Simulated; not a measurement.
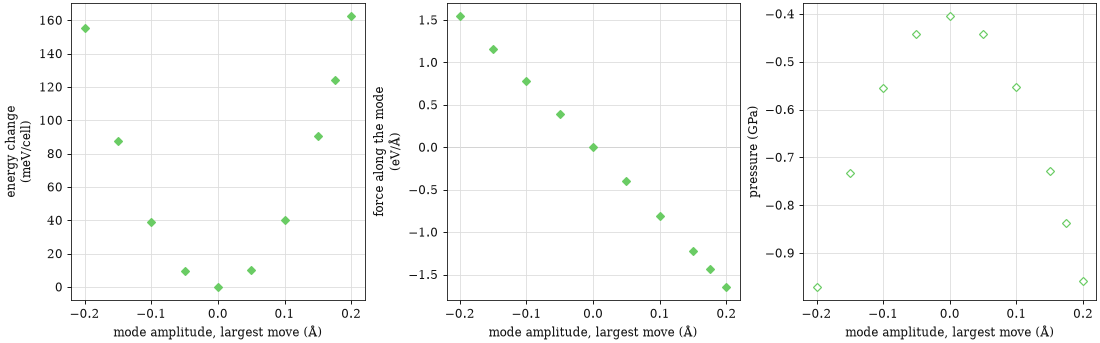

The plot gives the computed energy change, force along the mode and pressure against mode amplitude for AlGaN₂, space group P3m1 (No. 156).

The given structure:
```xyz
4
Lattice="3.1453 0.0000 0.0000 -1.5726 2.7239 0.0000 0.0000 0.0000 5.0969" Properties=species:S:1:pos:R:3 pbc="T T T"
Al    0.0000    0.0000    5.0931
Ga    1.5726    0.9080    2.5340
N     1.5726    0.9080    0.5699
N     0.0000    0.0000    3.2017
```

Displacement pattern for amplitude 1 (x, y, z for each atom, in the order of the cell):
| atom | x | y | z |
| --- | --- | --- | --- |
| Al1 | 0.71 | 0.71 | 0.00 |
| Ga2 | −0.36 | −0.36 | 0.00 |
| N3 | 0.66 | 0.66 | 0.00 |
| N4 | −0.23 | −0.23 | 0.00 |

Computed with an electronic-structure code: a normal mode of the cell frozen into a crystal at growing amplitude, by plane-wave density functional theory with PAW datasets, free energies less that of the undisturbed cell, pressure positive in compression; scalar-relativistic. Level: r2SCAN, no spin polarisation.

wave cutoff 500 eV; k mesh 12×12×6; occupations Gaussian; smearing width 0.05 eV; k shift (0, 0, 0) (mesh steps); start as given.

**Is the given structure stable along this path?**

Yes: the energy rises on both sides of the starting structure, which is therefore a minimum along this path.

**What does the force along the mode do across the range?**

It falls from 1.54 eV/Å at mode amplitude −0.200 Å to −1.65 eV/Å at 0.200 Å, and changes sign near 0.000 Å.

**What does the pressure do across the range?**

It goes from −0.971 GPa at mode amplitude −0.200 Å to −0.958 GPa at 0.200 Å, not monotonically, with a high of −0.405 GPa at 0.000 Å.

**What does the calculation give for the harmonic force constant k (E = k x²/2 near the start)?**

7.89 eV/Å².

**What does the calculation give for the phonon wavenumber?**

191 cm⁻¹.

Note: reference crystal is not relaxed.

Run times: 10 of the runs behind this (r2SCAN single point; inputs of 4 atoms) took 22 to 47 s of wall time each (median 36 s), on 1 to 2 threads of Arm Neoverse V1 or Arm Neoverse V2. Launch command of the longest: `dft run input.yaml --threads 2 --pin off --max-ram 5120MiB --backend cpu --events-out ev --progress --plain --runs-dir out`. The hosts were shared, and the program was a development build.
